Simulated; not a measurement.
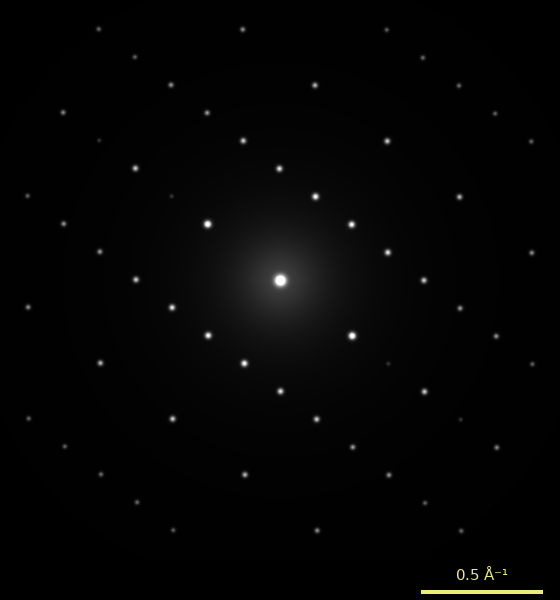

Kinematic zone-axis pattern, calculated for 200 keV electrons with B = 0.3 Å².

### Describe the geometry of this pattern.

The spots form a centred rectangular net whose two shortest vectors correspond to d = 5.30 Å and 2.67 Å, 75.4° apart.

### What is the point symmetry of the pattern, intensities included?

2mm.

### What was simulated?

This cannot be fixed from one zone alone; the pattern is [201] of Te₂AuCl, space group Cmcm (No. 63), a = 3.994 Å, b = 10.592 Å, c = 7.617 Å. The net vectors are 0 2 0 (itself too weak to see) and 1 1 -2. Structure: coordinates from a relaxation (final pressure about 20 GPa) with the program, DFT, PAW plane waves, pbesol.

Run time: the run behind this (8 atoms in its input) took 2.7 min of wall time on 2 threads of Arm Neoverse V2, with a peak memory of 0.72 GiB. The host was shared with other jobs. The program was a development build.
